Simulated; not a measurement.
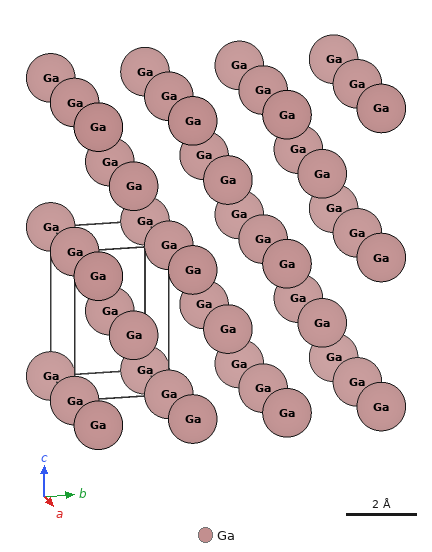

Reference structure: a symmetric starting cell of Ga. A spheres-only model of the conventional cell (2 times the calculation's cell), repeated 2 × 3 × 2 with one cell outlined, seen slightly off an axis. Lengths and directions refer to the drawn axes.

The calculation used DFT LDA, scalar-relativistic, plane waves, PAW. Settings: plane-wave cutoff 420 eV; k-point mesh 20 × 20 × 20; occupations gaussian; smearing width 0.1 eV; no spin polarisation.

The variant: The cell is strained by +2.4 % along c and −0.6 % across it (volume +1.1 %), the atoms keeping their fractional coordinates. No relaxation follows. The starting cell wasn't computed here and needn't be at equilibrium, so the pressure needn't be due to the change alone.

### What is the effect?

Among the bonded contacts that change: Ga–Ga 2.808 → 2.790 Å. The space group stays I4/mmm (No. 139). The pressure is −2.1 GPa (not all of it need come from the change, since the unchanged cell can be under pressure at this level too). All forces vanish by symmetry.

Drawn alike, the variant:

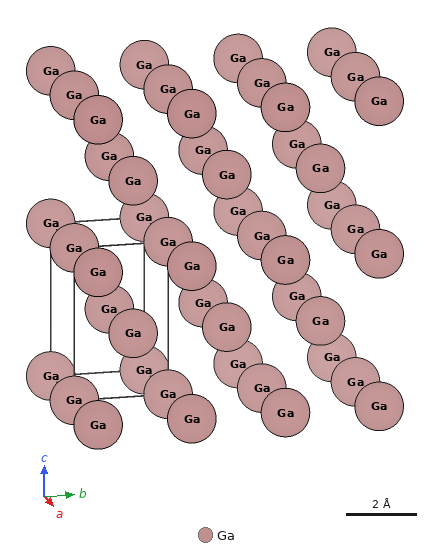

Time and hardware: the LDA single point behind this took 12 s (wall time) on one thread (processor not recorded). Launch command: `dft run input.yaml --threads 1 --pin off --max-ram 1331MiB --backend cpu --events-out ev --progress --plain --runs-dir out`. The program was a development build.
